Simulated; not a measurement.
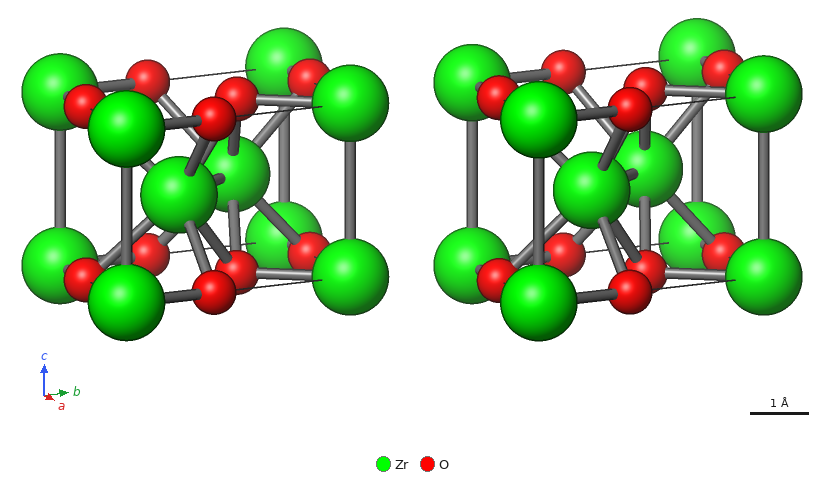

Two geometries of a crystal of ZrO (a generated structure, set up in P-62m) (coarse preliminary run), drawn at one scale. One is the start of a relaxation, the other its converged end. The picture is a ball-and-stick view of the cell of the calculation, seen slightly off an axis.

Theory: DFT PBE, scalar-relativistic, plane waves, PAW. (plane-wave cutoff 420 eV; k-point mesh 6 × 6 × 6; occupations gaussian; smearing width 0.1 eV; no spin polarisation; cell and atoms relaxed; force threshold 0.05 eV/Å; at most 60 steps)

Which one is relaxed?

Answer. The right one is the relaxed one. Case: Ti → Zr on all its sites, cell and atoms relaxed. The largest moves relative to the cell, 0.077 Å, are those of O atoms. Zr stays in place. The drawn cell changes as follows: a = b 5.284 → 5.310 Å (+0.5 %), c 3.036 → 3.200 Å (+5.4 %); the volume changes by +6.4 %. Near-neighbour distances that change, for instance: Zr–Zr 3.036 → 3.200 Å, O–Zr 2.064 → 2.152 Å, Zr–Zr 3.407 → 3.458 Å, O–Zr 2.228 → 2.272 Å. Bond angles that change, for instance: Zr–O–Zr 149.9° → 154.4°, Zr–O–Zr 85.9° → 89.5°, Zr–O–Zr 105.0° → 102.8°. The space group stays P-62m (No. 189). The energy falls by 65.1 meV per atom in 5 accepted moves (7 points after the start). The largest force component goes from 1 to 0.0015 eV/Å. Pressure: 16.55 GPa at the start and −0.01 GPa at the end. At 2 points the geometry stayed and the basis and grid were re-selected for the new cell (energy shift of 3.6 meV per atom at most each time). Cost: 25 s on 1 thread of Intel(R) Xeon(R) 6975P-C (Granite Rapids) (shared host), peak memory 0.39 GiB.
